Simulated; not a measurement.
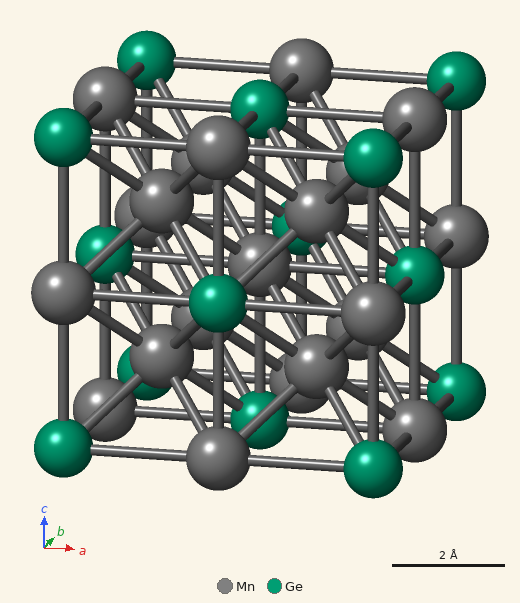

The starting point is crystalline Mn3Ge (set up in Fm-3m). The picture is a ball-and-stick view of the conventional cell (4 times the calculation's cell), seen slightly off an axis. Lengths and directions refer to the drawn axes.

Method: DFT PBE, scalar-relativistic, plane waves, PAW. Settings: plane-wave cutoff 420 eV; k-point mesh 12 × 12 × 12; occupations gaussian; smearing width 0.1 eV; collinear spin.

The variant: All lengths are scaled by −3.1 % (volume −9.0 %), the atoms keeping their fractional coordinates. No relaxation follows.

What is the effect?

The energy rises by 70.6 meV per atom. The pressure goes from 0.0 to 23.0 GPa. All forces vanish by symmetry. The absolute magnetisation per cell goes from 4.71 to 3.94 μB (net moment 1.01 and 1.06 μB). Both are metals. Some distances before and after: Ge–Mn 2.876 → 2.787 Å, Mn–Mn 2.490 → 2.413 Å, Ge–Mn 2.490 → 2.413 Å. The space group stays Fm-3m (No. 225).

Drawn alike, the variant:

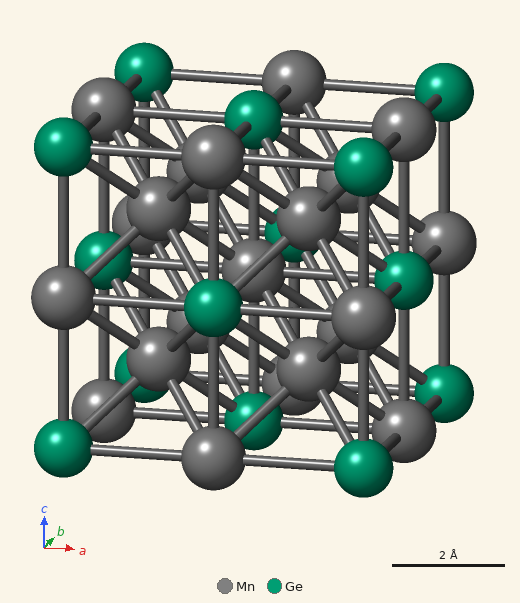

Run times: of two timed runs behind this (inputs of 4 atoms), the shorter took 26 s of wall time and the longer 68 s, on one thread of Arm Neoverse V2. Among them: PBE single point, 26 s. The hosts were shared, and the program was a development build.
